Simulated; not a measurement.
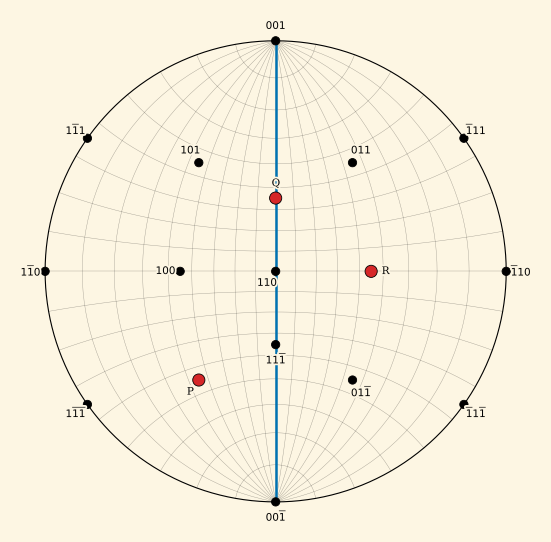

Stereographic projection of plane normals (upper hemisphere) centred on (1 1 0). Crystal: ZnO, the input geometry of an electronic-structure calculation (not necessarily at equilibrium). The drawing is computed from the coordinates (standard cell, symmetry found to 0.002 Å).

a = 4.618 Å, b = 4.618 Å, c = 4.618 Å, α = 90.00°, β = 90.00°, γ = 90.00°.

Question: Index the poles marked P, Q, R.

Answer: P is (1 0 −1), 60.0° from the centre; Q is (1 1 1), 35.3° from the centre; R is (0 1 0), 45.0° from the centre.

Question: Which zone does the coloured great circle trace?

Answer: The zone [1 −1 0]: its poles satisfy h − k = 0.

Question: What is the angle between the normals of (0 1 1) and (0 0 −1), and what are their d_hkl = 1/|g|?

Answer: 135.0°; d = 3.265 Å and 4.618 Å.

The PBE single point behind this (32 atoms in its input) took 4.8 s (wall time) on 4 threads of Intel Xeon Platinum 8488C (Sapphire Rapids), with a peak memory of 1 GiB. The host was shared with other jobs. The program was a development build.
